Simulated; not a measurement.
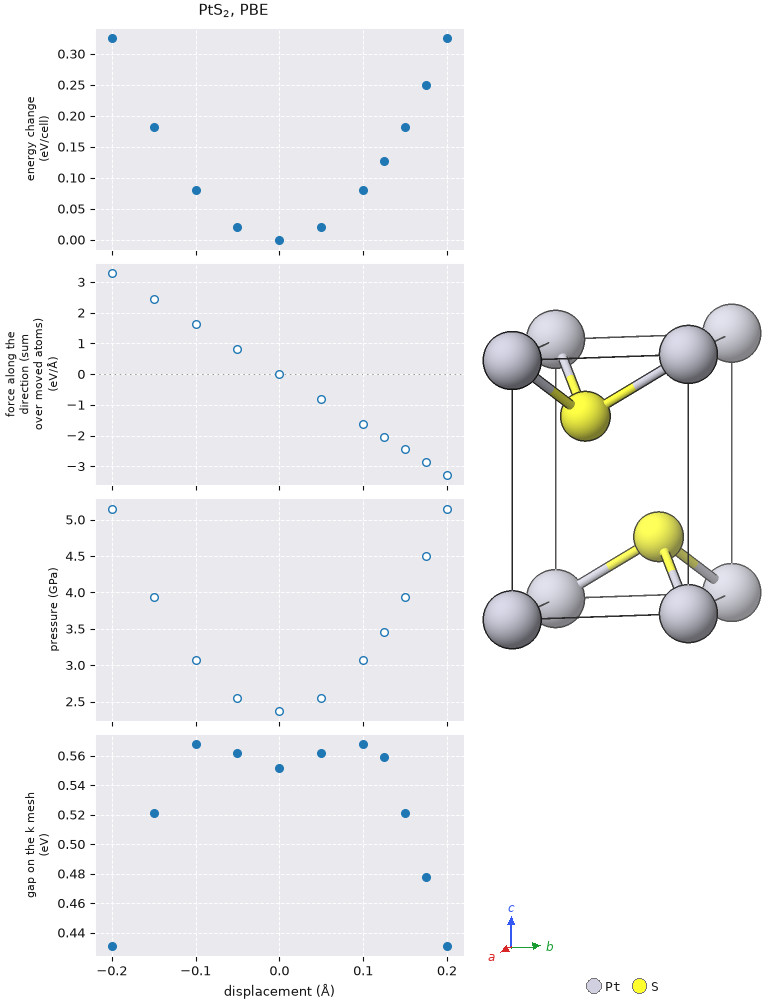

The plot gives the computed energy change, force along the direction (sum over moved atoms), pressure and gap on the k mesh against displacement for PtS₂, space group P-3m1 (No. 164). The cell is drawn beside the plot.

The given structure:
```yaml
crystal:
  lattice:
    - [3.54320, 0.00000, 0.00000]
    - [-1.77160, 3.06850, 0.00000]
    - [0.00000, 0.00000, 5.03880]
  atoms:
    - { symbol: Pt, position: [0.00000, 0.00000, 0.00000] }
    - { symbol: S, position: [0.33333, 0.66667, 0.25000] }
    - { symbol: S, position: [0.66667, 0.33333, 0.75000] }
```

Calculation: all atoms of one element of a crystal moved along a line, all else fixed, by plane-wave density functional theory with PAW datasets, free energies less that of the undisturbed cell, pressure positive in compression; scalar-relativistic. Level: PBE, no spin polarisation.

wave cutoff 420 eV; k mesh 12×12×8; occupations Gaussian; smearing width 0.05 eV; k shift (0, 0, 0) (mesh steps); start as given; moved element S; direction (0.7071, −0.7071, 0) (Cartesian unit vector).

The points at displacement −0.15, −0.05, 0.1 and 0.2 follow from computed ones by symmetry.

**Does the undistorted structure sit at the bottom of the curve?**

Yes: the energy rises on both sides of the starting structure, which is therefore a minimum along this path.

**How does the force along the direction (sum over moved atoms) vary with displacement?**

It falls from 3.29 eV/Å at displacement −0.200 Å to −3.29 eV/Å at 0.200 Å, and changes sign near 0.000 Å.

Keep in mind: reference crystal is not relaxed.

Timing: 7 of the runs behind this (PBE single point; inputs of 3 atoms) took 4.3 to 44 s of wall time each (median 40 s), on one thread of AMD EPYC 7R43 (Zen 3) or Intel Xeon 6975P-C (Granite Rapids). Launch command: `dft run input.yaml --threads 1 --pin off --max-ram 2560MiB --backend cpu --events-out ev --progress --plain --runs-dir out`. The hosts were shared, and the program was a development build.
